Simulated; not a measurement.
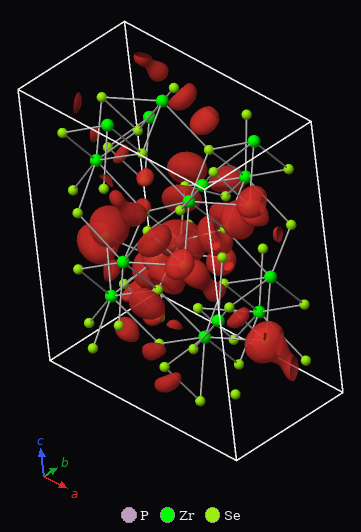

Figure 1: P on a zirconium site in ZrSe3 (64-site supercell, relaxed). Density of the Kohn–Sham states between +0.32 and +0.40 eV from the Fermi level, scaled to one electron: red surface at 0.005 1/Å³, in the supercell (defect at the centre) seen slightly off an axis.

Host space group P2_1/m; k mesh 1×1×1 (Γ alone, too coarse to place levels well against the band edges), Gaussian smearing of 0.05 eV; spin-polarised. The P atom has relaxed 0.6 Å away from where it was put; distances are from its end position. The defect started at one place with small seeded moments; other sites and spin states weren't tried.

The calculation used DFT PBE, scalar-relativistic, plane waves, PAW.

Core electrons are frozen (PAW), so the fields are smoothed inside the atomic spheres.

> Describe this state.

The summed density of these states is partly localised: about 45 % of it stands above the even share that like atoms far from the site hold, and about 30 % lies on the six atoms within 2.6 Å of the site, out of 64. The largest shares are on one Se atom 2.5 Å from the site (10 %), one Se atom 3.7 Å from the site (under 10 %), two Se atoms 2.5 Å from the site (10 % together) and one Se atom 2.4 Å from the site (under 10 %). Shares are sums over atomic cells sized by the Bader volumes. Projected on a minimal set of atomic orbitals, a measure other than the cells, its character is Se 4p (85 %). The window holds 2 spin-orbitals, empty. The perfect supercell's gap on this k mesh is 0.4 eV (semilocal functionals narrow gaps, and a coarse mesh can miss the band edges).

Run times: 100 s (state densities), 6.8 s (perfect supercell) and 4.7 min (neutral defect), on 8 threads of Intel(R) Xeon(R) Platinum 8488C (Sapphire Rapids), on a shared host.
